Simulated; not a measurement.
**Energy of Si along a shift of atoms along one path**

System: Si (C2/m, 4 atoms in the cell).
Method: DFT r2SCAN, scalar-relativistic, plane waves, PAW, no spin polarisation.

The 6 runs differ only in the geometry, by a shift of atoms along one path in a fixed cell. The shift s is measured from run 4: Si1 moves along the Cartesian direction (−0.41, 0.82, 0.41), and Si2, Si3 and Si4 with it in fixed proportion. The structure derives from an entry of the Crystallography Open Database.

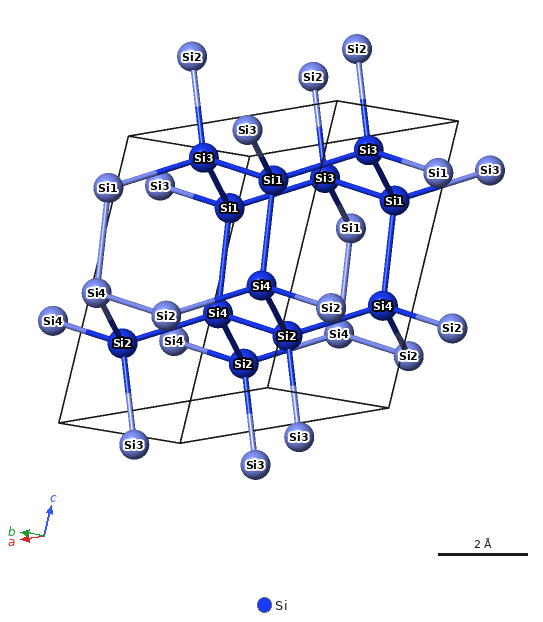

Figure 1. The structure of run 4 (ball-and-stick view of the cell 2 times as large as that of the calculation, set on its symmetry axes, seen at an oblique angle; neighbours outside the cell are drawn fainter; atoms are numbered from 1 in the order of the input). An atom can appear more than once, as a periodic image.

### Input of run 4
```yaml
crystal:
  lattice:
    - [0.0, -2.7221053414, -2.7221053414]
    - [-2.7221053414, 0.0, -2.7221053414]
    - [2.7221053414, 2.7221053414, -5.4442106828]
  atoms:
    - { symbol: Si, position: [0.6937593194, 0.7781203688, 0.749999943] }
    - { symbol: Si, position: [0.3062406806, 0.2218796312, 0.250000057] }
    - { symbol: Si, position: [0.3187593194, 0.4031203688, 0.874999943] }
    - { symbol: Si, position: [0.9312406806, 0.8468796312, 0.375000057] }
basis:
  ecutwfc: 500
kpoints:
  mp_grid: { grid: [12, 12, 8] }
hamiltonian:
  xc: r2scan
scf:
  occupations: { method: gaussian, width: 0.05 }
output:
  forces: true
  stress: true
  eigenvalues: true
```

Command:
```bash
dft run input.yaml --threads 2 --pin off --max-ram 5120MiB --backend cpu --events-out ev --progress --plain --runs-dir out
```

Run 2 differs from it as follows:
```diff
-    - { symbol: Si, position: [0.6937593194, 0.7781203688, 0.749999943] }
-    - { symbol: Si, position: [0.3062406806, 0.2218796312, 0.250000057] }
-    - { symbol: Si, position: [0.3187593194, 0.4031203688, 0.874999943] }
-    - { symbol: Si, position: [0.9312406806, 0.8468796312, 0.375000057] }
+    - { symbol: Si, position: [0.7949925445, 0.7275037049, 0.7500000456] }
+    - { symbol: Si, position: [0.2050074555, 0.2724962951, 0.2499999544] }
+    - { symbol: Si, position: [0.4199925445, 0.3525037049, 0.8750000456] }
+    - { symbol: Si, position: [0.8300074555, 0.8974962951, 0.3749999544] }
```

### Results, with one run withheld

| run | shift s of Si1 (Å) | free energy per atom, from the lowest run given (meV) | pressure (GPa) | gap on the mesh (eV) | force along the path (eV/Å) |
| --- | --- | --- | --- | --- | --- |
| 1 | −0.4875 | 71.03 | −1.45 | 0.15 | 2.080 |
| 2 | −0.3375 | ? | ? | ? | ? |
| 3 | −0.1500 | 0.00 | −0.03 | 0.79 | −0.216 |
| 4 | 0.0000 | 25.47 | −0.64 | 0.61 | −1.182 |
| 5 | 0.0375 | 37.87 | −0.89 | 0.47 | −1.466 |
| 6 | 0.0750 | 53.01 | −1.16 | 0.32 | −1.766 |

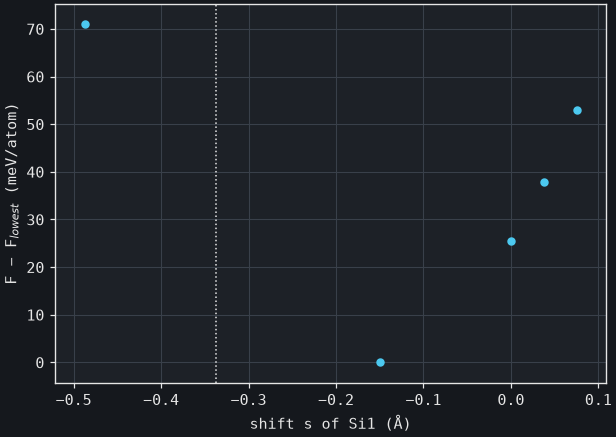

Figure 2. Free energy per atom of the runs given; the dotted line marks run 2.

What should run 2 give?

A cubic polynomial in the coordinate, fitted to the 5 runs given, misses them by at most 0.06 meV per atom. With x = s + 0.1050, it reads F = 3.6278 + 117.83 x + 836.81 x² + 177.93 x³ (meV per atom). At run 2 it gives 19.23 meV per atom, and the run itself gives 15.65. The slope of the fit gives a force −dF/ds of 0.970 eV/Å along the path (summed over the atoms that move), and the printed forces give 0.917 eV/Å. The fit has its minimum at s = −0.1771 Å. The fit misses that run by 3.58 meV per atom. The gap on the mesh lies between 0.15 eV (run 1) and 0.79 eV (run 3); run 2 has 0.68 eV. These are gaps of this functional on this mesh, which can miss the band edges; they aren't the measured gap.

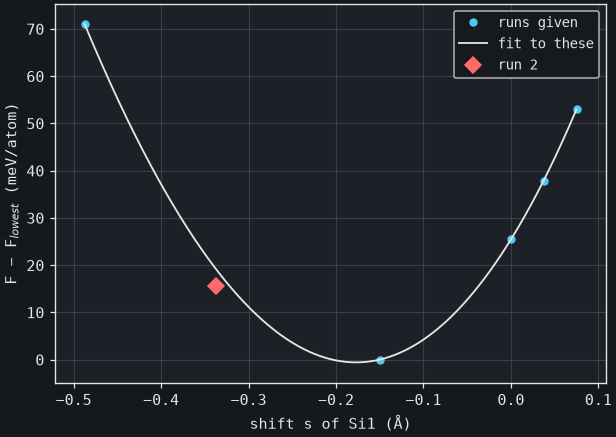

Figure 3. The fit and the withheld run.

### Output, shortened to warnings, some set-up lines, iterations and results (run 2)
```
Warning: crystal.symmetry: narrowed to the stabiliser of the k-point mesh — unitary ops 4 → 2; excluded 2 operations that carry a point of the 12×12×8 mesh (shift [0, 0, 0]) off the mesh (the run samples exactly the mesh kpoints.mp_grid names, as under crystal.symmetry.detect: false, and its converged state has the mesh's symmetry, not the crystal's; ε∞, the Born charges and the force constants …
Basis set: ecut = 500 eV, 1973 PW (Γ), exchange–correlation on 120×120×200 points (64 copies of the dense FFT grid, shifted against one another)
Symmetry: 2 space group operations
k-points: 580 of 1152
Initial density: superposition of atomic densities (neutral atoms: chi_scale 0, normalization atom), corrected by the library's trained network
[...]
SCF iter   1: F=—  HF=-2556.170425 eV  |F-HF|=—  |Δ(HF+E_count)|=         —  Δρ=3.24e-3  dr2=6.35e-3  dr2_τ=2.39e-2  ethr=1.77e-3  ⟨swp⟩=6.5  Hψ=52721  notcnv=0
SCF iter   2: F=—  HF=-2556.200101 eV  |F-HF|=—  |Δ(HF+E_count)|=   2.97e-2  Δρ=1.86e-3  dr2=1.91e-3  dr2_τ=9.42e-6  ethr=3.97e-5  ⟨swp⟩=2.0  Hψ=18559  notcnv=0
SCF iter   3: F=—  HF=-2556.200096 eV  |F-HF|=—  |Δ(HF+E_count)|=   4.42e-6  Δρ=3.07e-4  dr2=2.66e-4  dr2_τ=1.79e-6  ethr=1.19e-5  ⟨swp⟩=2.1  Hψ=11461  notcnv=0
SCF iter   4: F=—  HF=-2556.200079 eV  |F-HF|=—  |Δ(HF+E_count)|=   1.76e-5  Δρ=1.70e-4  dr2=1.17e-4  dr2_τ=5.03e-7  ethr=1.66e-6  ⟨swp⟩=2.0  Hψ=9867  notcnv=0
SCF iter   5: F=—  HF=-2556.200056 eV  |F-HF|=—  |Δ(HF+E_count)|=   2.28e-5  Δρ=5.80e-5  dr2=9.71e-6  dr2_τ=6.63e-9  ethr=7.31e-7  ⟨swp⟩=2.3  Hψ=9664  notcnv=0
SCF iter   6: F=—  HF=-2556.200055 eV  |F-HF|=—  |Δ(HF+E_count)|=   1.30e-6  Δρ=1.47e-5  dr2=3.03e-7  dr2_τ=1.01e-9  ethr=6.07e-8  ⟨swp⟩=2.1  Hψ=9304  notcnv=0
SCF iter   7: F=-2556.200055 eV  HF=-2556.200055 eV  |F-HF|=4.36e-9  |Δ(HF+E_count)|=   3.40e-8  Δρ=4.00e-6  dr2=8.09e-9  dr2_τ=9.83e-11  ethr=6.25e-10  ⟨swp⟩=6.7  Hψ=38020  …
SCF 1 converged in 7 iterations: F = -2556.200055 eV  dr2 = 8.09e-9
SCF converged after 7 iterations
Free energy (F): -2556.200055 eV
Harris-Foulkes:  -2556.200055 eV  (|F-HF|=4.36e-9)
Internal energy: -2556.200055 eV  (E = F + TS)
E sigma→0 (E₀):  -2556.200055 eV
Fermi energy:    6.495700 eV
--- Per-component energies (eV) ---
  E_band       = 13.076084
  E_kinetic    = 161.291947
  E_local      = -106.264915  (includes V_loc(G=0)·N_el)
  E_nonlocal   = 99.857795
  E_hartree    = 29.551646
  E_xc         = -205.880654
  E_vxc        = -198.778891  (∫ρ·V_xc dr)
  E_paw        = -2077.961082  (= ΣΔE_a)
  E_vpaw       = -9.910243  (= ΣTr[D̂ρ^β])
  E_aug_tail   = 0.000017  (compensation charges beyond the density's cutoff)
  E_vtau       = 7.777156  (kinetic-family band-sum trace: ∫τ·v_τ [+ j·A + Jᵃ·Aᵃ] dr)
  E_ewald      = -456.489076
  E_core_change = -0.305732  (= ΣΔE_core)
  E_smearing   = -0.000000  (= −TS)
  E_closure    = -0.000000  (closes the sum)
  Σ components = -2556.200055   (vs F -2556.200055, Δ=0.00e0)
--- Forces (eV/Å), atoms counted from 1 ---
  atom   1  Si    -0.16627618     0.12230381     0.16628087
  atom   2  Si     0.02116464    -0.25178382    -0.02115713
  atom   3  Si    -0.02116464     0.25178382     0.02115713
  atom   4  Si     0.16627618    -0.12230381    -0.16628087
  max |Σ_I F_I| component: 0.00e0 eV/Å
--- Stress (GPa, compression-positive) ---
       -0.328275      -0.229129       0.444342
       -0.229129      -0.600824       0.229136
        0.444342       0.229136      -0.328267
  P = ⅓ Tr σ = -0.4191 GPa (-4.191 kbar)
```

Warnings of the run: the k-point mesh lowers the symmetry that the run can use.

Cost: 6 timed runs behind this (r2SCAN single point; inputs of 4 atoms) took 28 to 32 s of wall time each (median 29 s), on 2 threads of Arm Neoverse V2. The hosts were shared with other jobs. The program was a development build.
